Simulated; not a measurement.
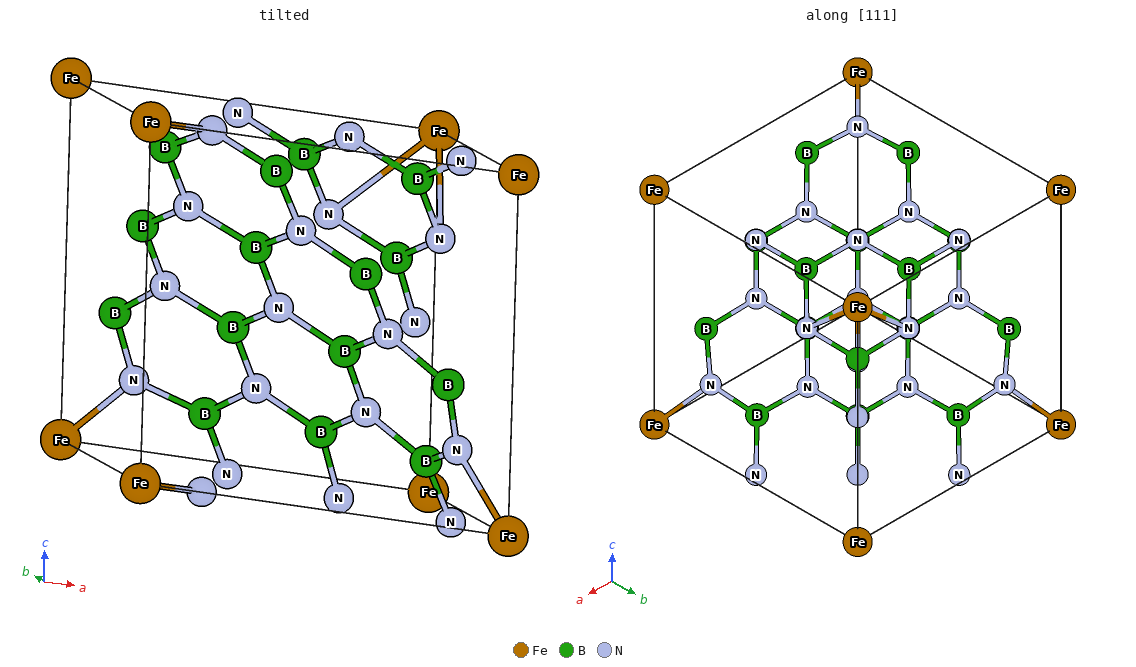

Ball-and-stick representation of a periodic structure, projected slightly off an axis and along [111]. The frame is the simulation cell; atoms at its boundary are shown with their periodic copies.

Describe the crystal.

- The structure is one of FeB₁₅N₁₆.
- Cell content 1 Fe, 15 B, 16 N; Z = 1.

Starting structure: a structure listed in the Materials Project, repeated into a supercell with a point defect put in. The atoms were relaxed in a fixed cell with DFT PBE+D3(BJ), scalar-relativistic, plane waves, PAW.

Cost: the PBE+D3(BJ) relaxation behind this (32 atoms in its input) took 37 s of wall time on 4 threads of Arm Neoverse V1, with a peak memory of 0.95 GiB. The host was shared, and the program was a development build.
